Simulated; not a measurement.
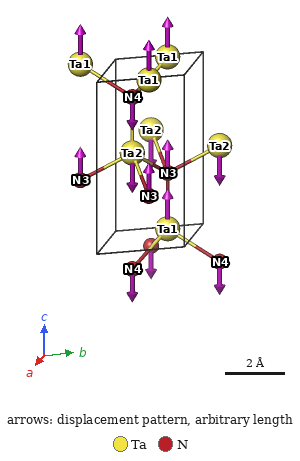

One vibrational mode of solid TaN at the zone centre. The purple arrows are the displacements of the atoms (eigenvector over the root of the mass), of arbitrary overall length and sign. A ball-and-stick model of the cell of the calculation, seen slightly off an axis.

The calculation used DFT PBE, scalar-relativistic, plane waves, PAW. (plane-wave cutoff 420 eV; k-point mesh 18 × 18 × 8; occupations fermi dirac; smearing width 0.15 eV; no spin polarisation)

The frequencies depend somewhat on the k-mesh and the smearing.

What mode is this, and where does it lie in the spectrum?

Answer. This is the B₁ mode at 169 cm⁻¹, optical level 2 of 6, counted from below, silent by symmetry (neither infrared- nor Raman-active). All motion is along c; atoms of one kind move against one another, with no net shift of any sublattice; the kinetic energy is shared as Ta 94 %, N 6 %.

A run of the PBE phonon calculation behind this needed 12 min of wall time on one thread of Intel Xeon Platinum 8375C (Ice Lake), with a peak memory of 2.2 GiB. The host was shared, and the program was a development build.
